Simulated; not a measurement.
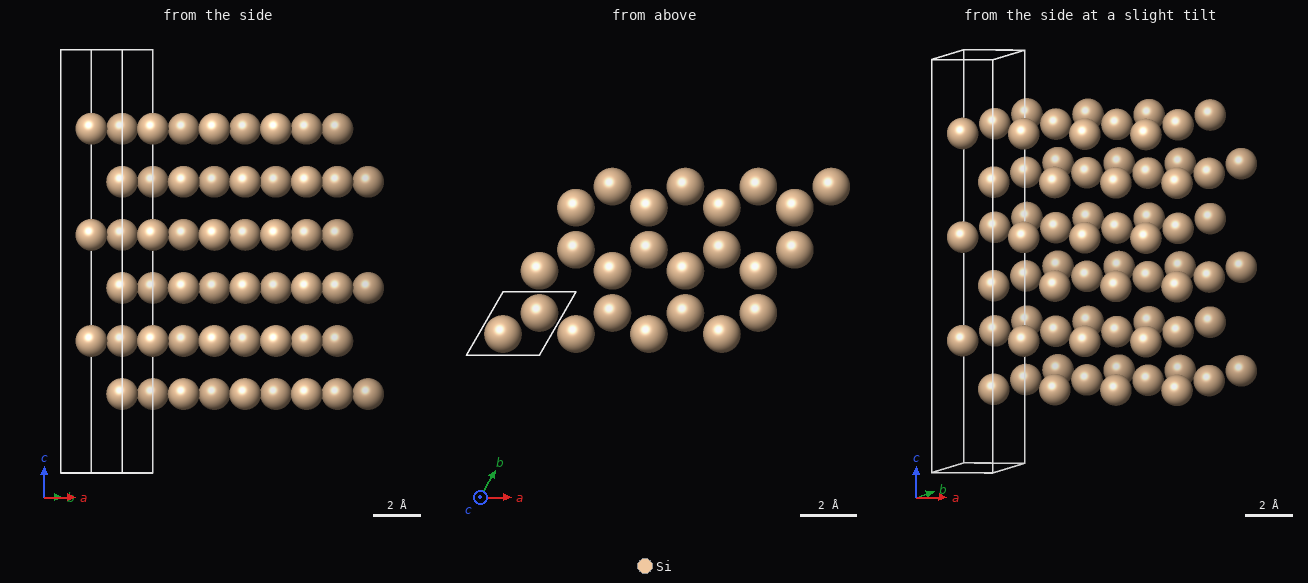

A spheres-only picture of a periodic slab, seen from the side, from above and from the side at a slight tilt. The surface normal points up in side views; the box is the simulation cell. 4×3 cells are drawn in the plane, with atoms at the edges repeated.

The cell holds 6 Si.

How far does the slab extend along the normal?

About 11 Å from the lowest to the highest atom, with about 7 Å of vacuum to the next image.

Count the planes and say what each contains, starting at the top.

Six planes: Si / Si / Si / Si / Si / Si.

Provenance: a structure listed in the Materials Project. The crystal was then opened or pressed together across a cut. An electronic-structure calculation with the program was run on it.

Time and hardware: the r2SCAN single point behind this (6 atoms in its input) needed 27 s of wall time on 2 threads of Intel Xeon 6975P-C (Granite Rapids), with a peak memory of 1.2 GiB. The host was shared, so the time is rough. The program was a development build.
